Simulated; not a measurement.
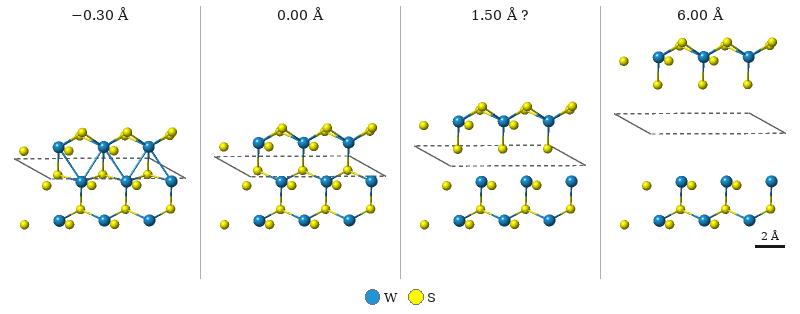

Energy scan for a crystal of WS2 (P-6m2), in which the crystal is pulled apart rigidly along the normal of the (1 0 1) plane of the conventional cell, at a cut between a plane of W below and one of S above, 0.65 Å apart. One cut stands in each cell, which starts 10.8 Å high; nothing is relaxed, and the dashed outline marks the cut. Style: ball-and-stick. Shown: the layers on both sides of the cut, from the side, nearly along the cut plane.

The calculation used DFT PBEsol, scalar-relativistic, plane waves, PAW. Settings: plane-wave cutoff 420 eV; k-point mesh 2 × 9 × 3; occupations gaussian; smearing width 0.05 eV; no spin polarisation. Energies (free energies at the smearing named) are counted from the relaxed crystal.

```tsv
opening (Å)	ΔE per area (J/m²)
−0.30	0.262
0.00	0.000
0.25	0.144
0.50	0.500
1.00	1.414
1.50	?
2.00	2.385
3.00	2.756
4.50	2.891
6.00	2.912
```

> Fill in the missing row.

A straight line between the two neighbours gives 1.899 J/m². A cubic through the four nearest rows (0.50, 1.00, 2.00, 3.00) gives, with Lagrange weights, (−0.2000)(0.500) + (0.7500)(1.414) + (0.5000)(2.385) + (−0.0500)(2.756) = 2.015 J/m². The calculation gives 2.010 J/m², so the cubic is 0.005 J/m² too high and the straight line 0.111 J/m² too low, as the curve bends downwards here.

The whole profile:

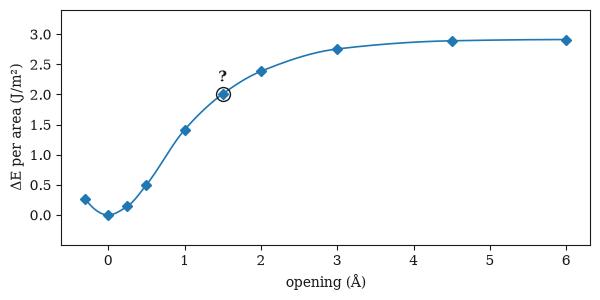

Limits of the set-up: without a dispersion correction the spacing of layers or molecules that only dispersion holds together is unreliable.

Cost: 10 of the runs behind this (PBEsol single point; inputs of 12 atoms) took 30 to 69 s of wall time each (median 36 s), on 2 threads of Intel Xeon 6975P-C (Granite Rapids). Launch command: `dft run input.yaml --threads 2 --pin off --max-ram 5120MiB --backend cpu --events-out ev --progress --plain --runs-dir out`. The hosts were shared with other jobs. The program was a development build.
